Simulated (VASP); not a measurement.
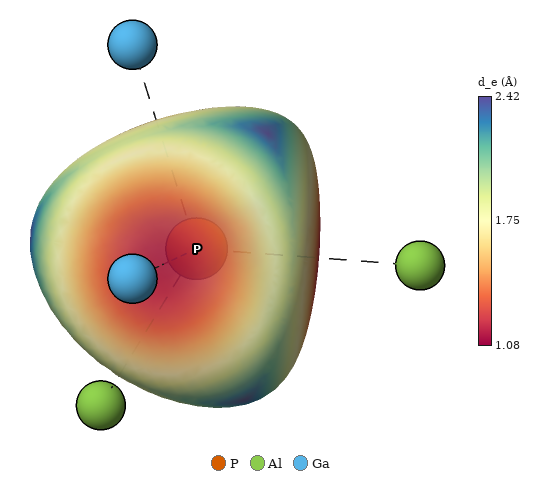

Hirshfeld surface computed for one P atom in AlGaP2 in space group P-4m2, coloured by d_e. Dashed lines lead to the closest neighbours outside.

The surface is where the fragment's share of the procrystal density (the sum of the densities of spherically averaged neutral Hartree-Fock atoms) equals one half. d_i and d_e are the distances from the surface to the nearest nucleus inside and outside.

Origin of the cell: a cell listed in the Materials Project, as set up for an electronic-structure calculation.

```yaml
crystal:
  lattice:
    - [3.86549, 0.00000, 0.00000]
    - [0.00000, 3.86549, 0.00000]
    - [0.00000, 0.00000, 5.45561]
  atoms:
    - { symbol: Ga, position: [0.00000, 0.00000, 0.00000] }
    - { symbol: P, position: [0.50000, 0.00000, 0.74961] }
    - { symbol: P, position: [0.00000, 0.50000, 0.25039] }
    - { symbol: Al, position: [0.50000, 0.50000, 0.50000] }
```

What is the shortest distance from the fragment to an atom outside it?

P–Al, 2.36 Å.

How is the surface shared among contacts (nearest atom inside ··· nearest atom outside)?

P···Al 50 %, P···Ga 50 %. The surface faces 4 neighbours with more than 2 % of its area each: 2 Al + 2 Ga.

Give the size and shape of the surface.

It encloses about 15.3 Å³, has an area of about 31 Å² and a globularity of 0.96 (1 for a sphere).

Run time: the PBE single point behind this (4 atoms in its input) needed 21 s of wall time on one MPI rank of AMD EPYC 9R45 (Zen 5). The command was `mpirun -np 1 vasp_std > vasp.out`. The host was shared with other jobs.
